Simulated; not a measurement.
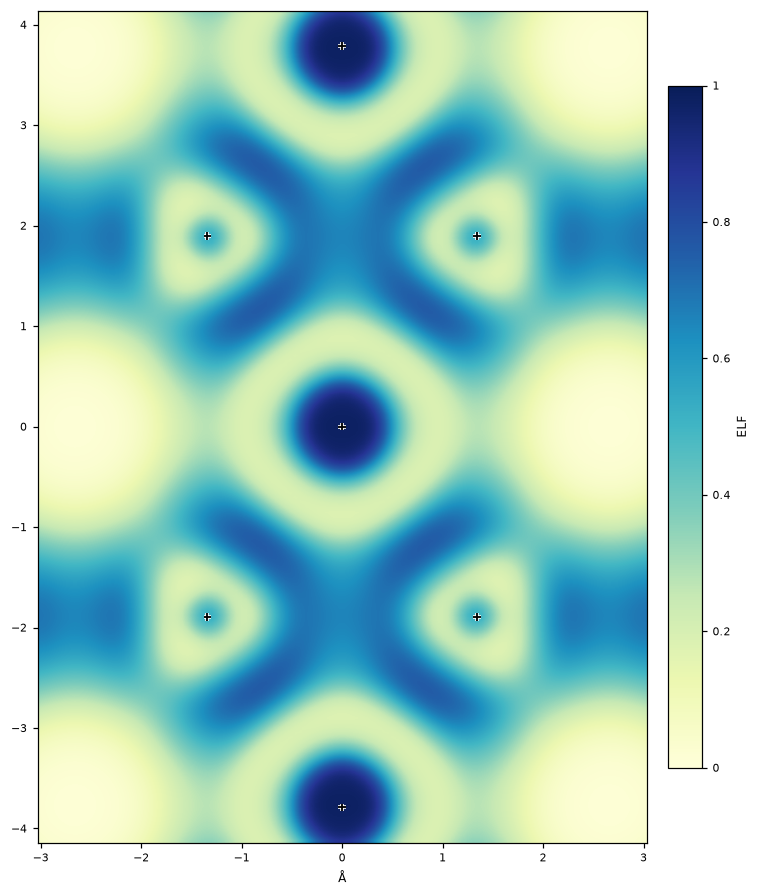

The ELF on a plane through atoms (crosses mark nuclei in the plane).

These are results of an electronic-structure code, DFT PBE, scalar-relativistic, plane waves, PAW, not measurements.

Candidates:
A. CoSi2, a = 5.36 Å, b = 5.36 Å, c = 5.36 Å, α = 90.00°, β = 90.00°, γ = 90.00°. Space group Fm-3m; computed without spin polarisation.
B. SiO2, a = 5.02 Å, b = 5.02 Å, c = 5.51 Å, α = 90.00°, β = 90.00°, γ = 120.00°. Space group P3₁21.
C. TiO2, a = 4.64 Å, b = 4.64 Å, c = 2.96 Å, α = 90.00°, β = 90.00°, γ = 90.00°. Space group P4₂/mnm; computed without spin polarisation.

Which system is this?

Answer. Candidate A: CoSi2 on the (011) plane of the conventional cell, which holds Co and Si. Co–Si (2.32 Å): the ELF peaks at about 0.75 in the valence shell of Si, 0.9 Å from its nucleus, and is about 0.50 at the midpoint.

Time and hardware: 3 timed runs behind this (inputs of 3 to 9 atoms) took 4.8 to 20 s of wall time each, on 1 to 4 threads of Arm Neoverse V1 or Intel Xeon Platinum 8488C (Sapphire Rapids). The hosts were shared, so the times are rough. The program was a development build.
